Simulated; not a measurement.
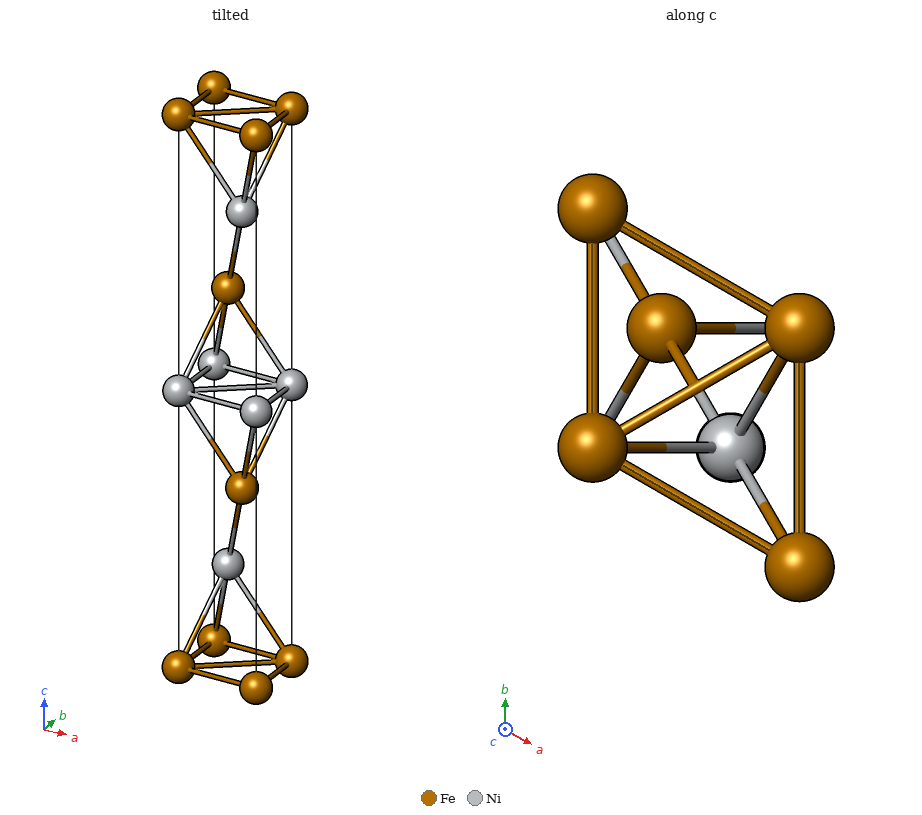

Ball-and-stick representation of a periodic structure, projected slightly off an axis and along the c axis. One conventional unit cell is framed, with atoms on its boundary repeated. Cell: a = 2.51 Å, b = 2.51 Å, c = 12.40 Å, α = 90.00°, β = 90.00°, γ = 120.00°.

Origin of the cell: a structure listed in the Materials Project. Earlier steps of the study may have refined or changed the cell and positions. The program was used for an electronic-structure calculation on it.

### What is this?

It has the composition FeNi. Space group R-3m (No. 166), lattice rhombohedral (trigonal R). Content of the cell: 3 Fe, 3 Ni (Z = 3). The Fe atoms are each bonded to six Fe and six Ni in a cuboctahedral arrangement (about 2.5 Å to Fe, 2.5 Å to Ni). The coordination shell of Ni holds six Fe and six Ni in a cuboctahedral arrangement (about 2.5 Å to Fe, 2.5 Å to Ni). The bonds build a three-dimensional framework.

The calculation used DFT LDA, scalar-relativistic, plane waves, PAW, with a cutoff energy of 420 eV, k-points about 0.12 Å⁻¹ apart, Gaussian smearing of 0.1 eV, collinear spins.

### Which atoms carry magnetic moments in this run, and how do they order?

The state reached is ferromagnetic. Sizes: Fe 2.4 μB and Ni 0.7 μB; net moment 3.1 μB in the run's cell of 2 atoms.

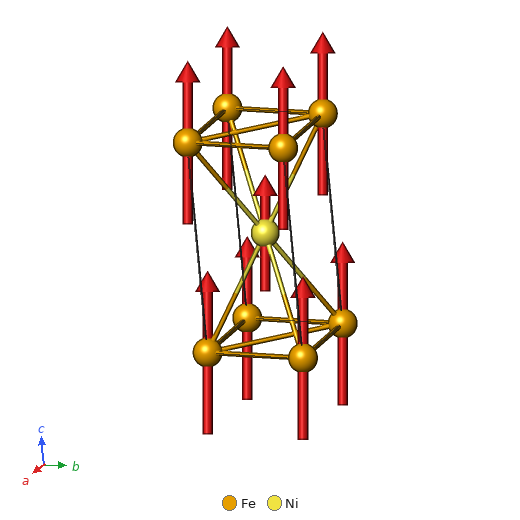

Site moments above 0.25 μB as arrows, small induced ones on non-metal atoms left out (red along the largest or up, blue against, purple across). The run's cell of 2 atoms is drawn in a reduced setting, so axes and origin can differ from the first picture.

### How large a gap does the method give, if there is one?

No gap: in this calculation bands cross the Fermi level.

### What net charge does each kind of atom have (Bader)?

Fe +0.15 e; Ni -0.15 e.

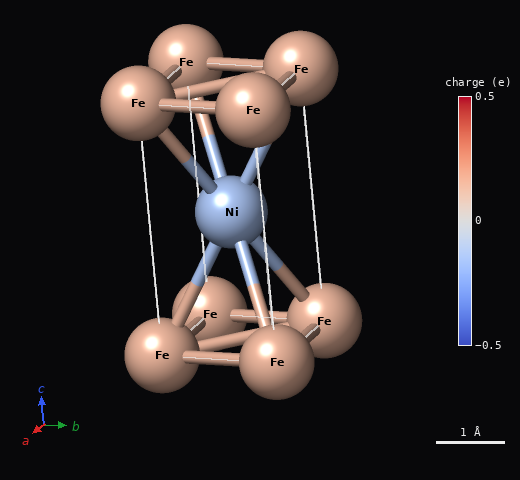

The atoms coloured by those charges. The run's cell of 2 atoms is drawn in a reduced setting, so axes and origin can differ from the first picture.

### Can this geometry be taken as optimised?

No. All forces vanish to within 0.01 eV/Å. The pressure is -17.5 GPa, so the cell would contract.

Time and hardware: the LDA single point behind this (2 atoms in its input) took 4.3 min of wall time on one thread of Intel Xeon at 2.7 GHz, with a peak memory of 1.3 GiB. Command: `dft run input.yaml --threads 1 --pin off --max-ram 2560MiB --backend cpu --events-out ev --progress --plain --runs-dir out`. The host was shared with other jobs. The program was a development build.
